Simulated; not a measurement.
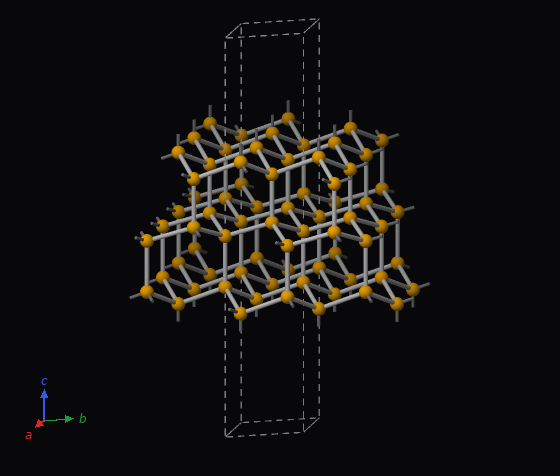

The picture shows a finite piece of the underlying net of a crystal structure, nodes on the atoms' positions. Nodes are coloured by topological kind. Short stubs are edges that leave the cut-out.

**Describe the net.**

A uninodal 4-connected, three-periodic net. It is the dia net, known from diamond, zinc blende and cristobalite.

**Give point symbol and coordination sequence.**

6⁶, sequence 4, 12, 24, 42, 64.

Origin of the net. The compound is Zn₂SeS (space group R3m, No. 160), taken as the end point of a relaxation with DFT PBE, scalar-relativistic, plane waves, PAW. Bonds are taken as S–Zn below 2.7 Å and Se–Zn below 2.8 Å. The graph is simplified in the usual way: terminal and isolated atoms are pruned, two-connected atoms become edges. Zn, Se and S are 4-connected nodes.

Timing: the PBE elastic-constant run behind this (4 atoms in its input) took 18 min (wall time) on 2 threads of Intel Xeon 6975P-C (Granite Rapids), with a peak memory of 2 GiB. The host was shared with other jobs. The program was a development build.
